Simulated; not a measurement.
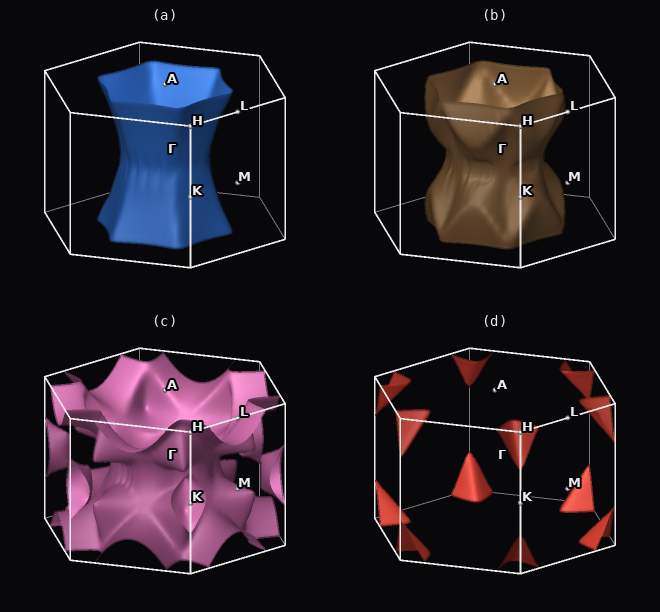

A computed Fermi surface in the first Brillouin zone. Each panel holds one band. The brighter face of a sheet looks towards empty states.

> Which Bravais lattice has this zone?

Hexagonal.

> What do the sheets look like?

Panel (a): one open hole tube parallel to Γ–A.
Panel (b): one open hole tube parallel to Γ–A.
Panel (c): two hole pockets centred at K (each 1.0 % of the zone) and an open network that joins neighbouring zones in all directions (the band is filled at H and M and empty at Γ, A, K and L).
Panel (d): two electron pockets centred at H (each 1.4 % of the zone).
A pocket cut by a face of the zone is counted once with the part on the opposite face.
The shape of the surface of panel (c) changes its kind within 0.04 eV of this level, so small parts may appear, vanish, join or separate.

The surface was computed for Ni2Ge (space group P6_3/mmc, No. 194); other compounds with the same structure and electron count can look alike.

Method: DFT PBE, scalar-relativistic, plane waves, PAW; levels and slopes on a dense k mesh at the converged density. No spin polarisation. Mesh 30×30×20, interpolated with the band slopes. Cell and positions as given, without relaxation (residual pressure 8 GPa). The cell comes from a database of computed structures, not from a measurement.

A magnetic state wasn't tried and may lie lower. Necks and pockets thinner than about two mesh steps aren't resolved, so separate pockets may in truth be joined.

The run behind this (6 atoms in its input) needed 51 s of wall time on 2 threads of Intel Xeon 6975P-C (Granite Rapids), with a peak memory of 1.7 GiB. Launch command: `dft run input.yaml --threads 2 --pin off --max-ram 5120MiB --backend cpu --events-out ev --progress --plain --runs-dir out`. The host was shared with other jobs. The program was a development build.
